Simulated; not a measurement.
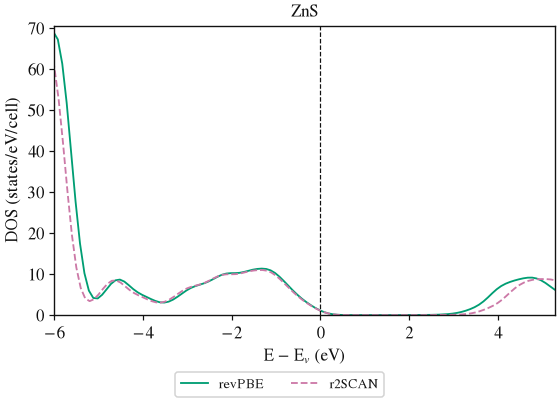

Total densities of states of ZnS, space group P6_3mc (No. 186), 12 atoms in the cell (a = 3.812 Å, c = 18.690 Å (hexagonal axes)), by two methods on the same cell. The DOS curves are built from the levels of the k mesh with Gaussians 0.55 eV wide, which also blur the band edges; ripples of that width can come from the mesh. Each is counted from its own valence-band top.

Q: How do the methods compare?

A: revPBE gives a gap of 2.29 eV and r2SCAN gives a gap of 2.72 eV.

Settings. revPBE: built-in PAW, no spin polarisation, no spin-orbit coupling, 8×8×2 k mesh, 420 eV cutoff, Fermi-Dirac smearing of 0.05 eV. r2SCAN: built-in PAW, no spin polarisation, no spin-orbit coupling, 8×8×2 k mesh, 500 eV cutoff, Fermi-Dirac smearing of 0.05 eV.

Gaps are the smallest over all k points computed. The cell is at 4 GPa in revPBE and −0 GPa in r2SCAN. The cell's inner coordinates are idealised or old. The PAW data sets were made with another functional. LDA, GGA and most meta-GGA functionals understate gaps.

Wall times with 12 atoms in the input: revPBE band structure, 36 s; r2SCAN band structure, 1.9 min. They ran on 4 threads of Intel Xeon at 2.7 GHz. The times give a sense of scale, and aren't a controlled comparison. The hosts were shared, so the times are rough. The program was a development build.
